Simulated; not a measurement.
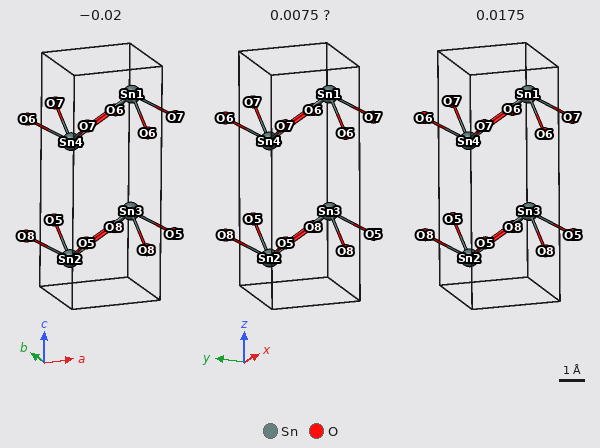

A scan of a crystal of SnO (Cmce): the cell is strained in shear in the yz plane, with the atoms kept at their fractional coordinates. x, y and z are the Cartesian axes of the input. Style: ball-and-stick. Shown: the cell of the calculation, slightly off an axis.

Method: DFT r2SCAN, scalar-relativistic, plane waves, PAW. Settings: plane-wave cutoff 500 eV; k-point mesh 10 × 10 × 4; occupations gaussian; smearing width 0.03 eV; no spin polarisation. Energies (free energies at the smearing named) are counted from the relaxed crystal.

| engineering shear strain | energy change (meV/atom) |
| --- | --- |
| −0.0200 | 1.17 |
| −0.0150 | 0.66 |
| −0.0100 | 0.29 |
| 0.0000 | 0.00 |
| 0.0050 | 0.07 |
| 0.0075 | ? |
| 0.0125 | 0.46 |
| 0.0150 | 0.66 |
| 0.0175 | 0.90 |

Estimate the missing energy from the other rows, and compare with the calculation.

A straight line between the two neighbours gives 0.20 meV/atom. A cubic through the four nearest rows (0.0000, 0.0050, 0.0125, 0.0150) gives, with Lagrange weights, (−0.1000)(0.00) + (0.7500)(0.07) + (0.6000)(0.46) + (−0.2500)(0.66) = 0.16 meV/atom. The calculation gives 0.16 meV/atom, so the cubic is right to the digits shown and the straight line 0.04 meV/atom too high, as the curve bends upwards here.

The whole profile:

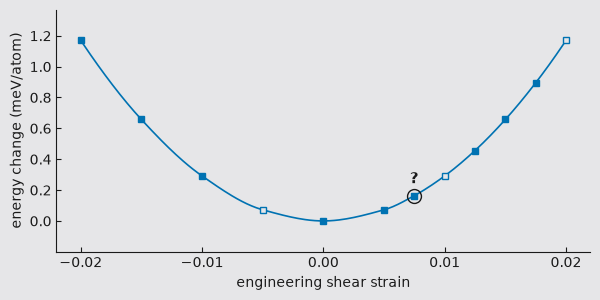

Limits of the set-up: layers or molecules are held without a dispersion correction, so any spacing between them is unreliable.

Run times: 9 of the runs behind this (r2SCAN single point; inputs of 8 atoms) took 30 to 59 s of wall time each (median 43 s), on 2 threads of virtual AMD Turin (Zen 5). Launch command: `dft run input.yaml --threads 2 --pin off --max-ram 5120MiB --backend cpu --events-out ev --progress --plain --runs-dir out`. The hosts were shared, so the times are rough. The program was a development build.
